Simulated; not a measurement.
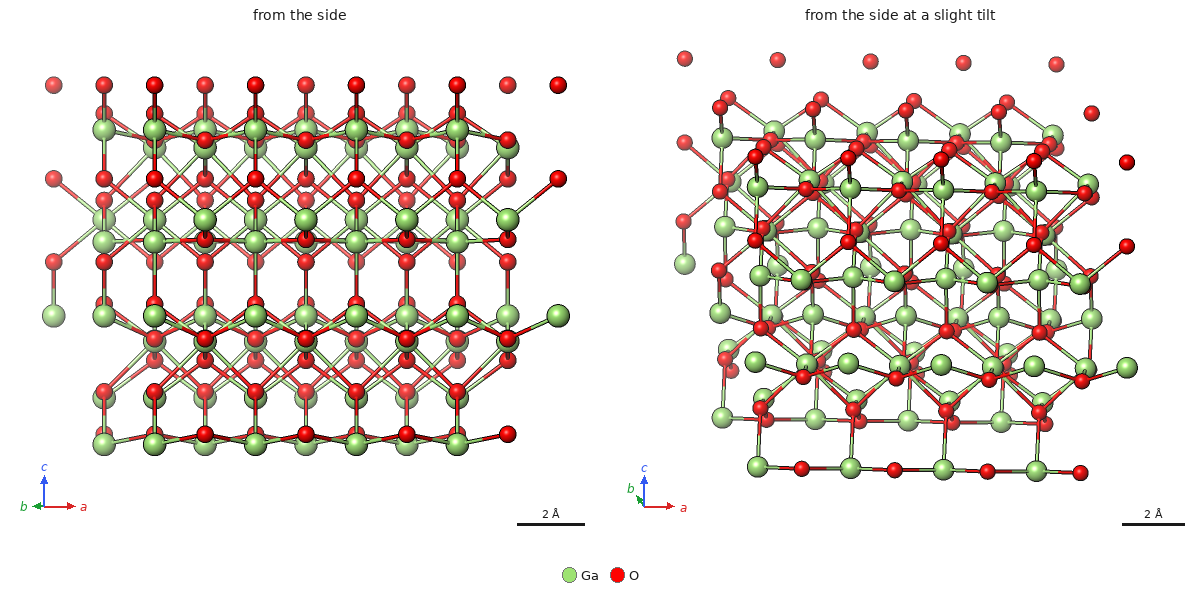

A ball-and-stick picture of a periodic slab, seen from the side and from the side at a slight tilt. The surface normal points up in side views; the vacuum is left out. 4×2 cells are drawn in the plane, with atoms at the edges repeated.

The cell holds 8 Ga, 12 O. The slab was cut from bulk Ga2O3 (C2/m).

Q: Read the thickness off the scale bar.

A: About 11 Å from the lowest to the highest atom.

Q: Index the surface.

A: (0 0 1).

Origin of the cell: a structure based on an entry of the Crystallography Open Database, from which, or from its relaxed cell, a slab was cut. The atoms were relaxed in a fixed cell with DFT PBEsol, scalar-relativistic, plane waves, PAW.

Run time: the PBEsol relaxation behind this (20 atoms in its input) took 11 min of wall time on 2 threads of Intel Xeon 6975P-C (Granite Rapids), with a peak memory of 1.6 GiB. The host was shared with other jobs. The program was a development build.
